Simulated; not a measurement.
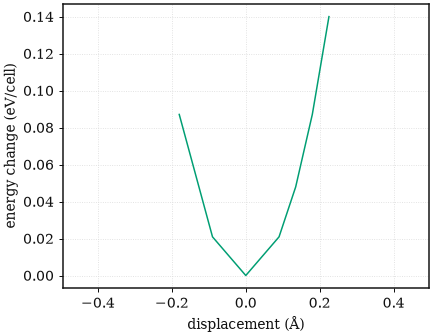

The plot gives the computed energy change against displacement for Au, space group Im-3m (No. 229).

Structure:
```xyz
8
Lattice="-3.3145 3.3145 -3.3145 3.3145 -3.3145 -3.3145 -3.3145 -3.3145 3.3145" Properties=species:S:1:pos:R:3 pbc="T T T"
Au   -1.6573   -1.6573   -1.6573
Au    0.0000    0.0000   -3.3145
Au    0.0000   -3.3145    0.0000
Au    1.6573   -1.6573   -1.6573
Au   -3.3145    0.0000    0.0000
Au   -1.6573    1.6573   -1.6573
Au   -1.6573   -1.6573    1.6573
Au    0.0000    0.0000    0.0000
```

How it was computed, with an electronic-structure code: one atom of a crystal moved along a line, all else fixed, by plane-wave density functional theory with PAW datasets, free energies less that of the undisturbed cell; scalar-relativistic. Level: PBEsol, no spin polarisation.

```tsv
setting	value
wave cutoff	420 eV
k mesh	10×10×10
occupations	Gaussian
smearing width	0.15 eV
k shift	(0, 0, 0) (mesh steps)
start	as given
moved atom	1
direction	(0.5774, 0.5774, -0.5774) (Cartesian unit vector)
```

The points at displacement −0.36, −0.18, 0.09, 0.27 and 0.45 follow from computed ones by symmetry.

The points at displacement −0.450 Å, −0.360 Å, −0.270 Å, 0.270 Å, 0.315 Å, 0.360 Å, 0.405 Å and 0.450 Å are left out of the plot. What values does the calculation give there?

| displacement (Å) | energy change (eV/cell) |
| --- | --- |
| −0.450 | 0.7065 |
| −0.360 | 0.4052 |
| −0.270 | 0.2088 |
| 0.270 | 0.2088 |
| 0.315 | 0.2961 |
| 0.360 | 0.4052 |
| 0.405 | 0.5403 |
| 0.450 | 0.7065 |

Limits of the calculation: reference crystal is not relaxed.

Time and hardware: 10 of the runs behind this (PBEsol single point; inputs of 8 atoms) needed 7.2 to 98 s of wall time each (median 79 s), on 2 threads of Arm Neoverse V1 or Intel Xeon 6975P-C (Granite Rapids). Launch command: `dft run input.yaml --threads 2 --pin off --max-ram 5120MiB --backend cpu --events-out ev --progress --plain --runs-dir out`. The hosts were shared, and the program was a development build.
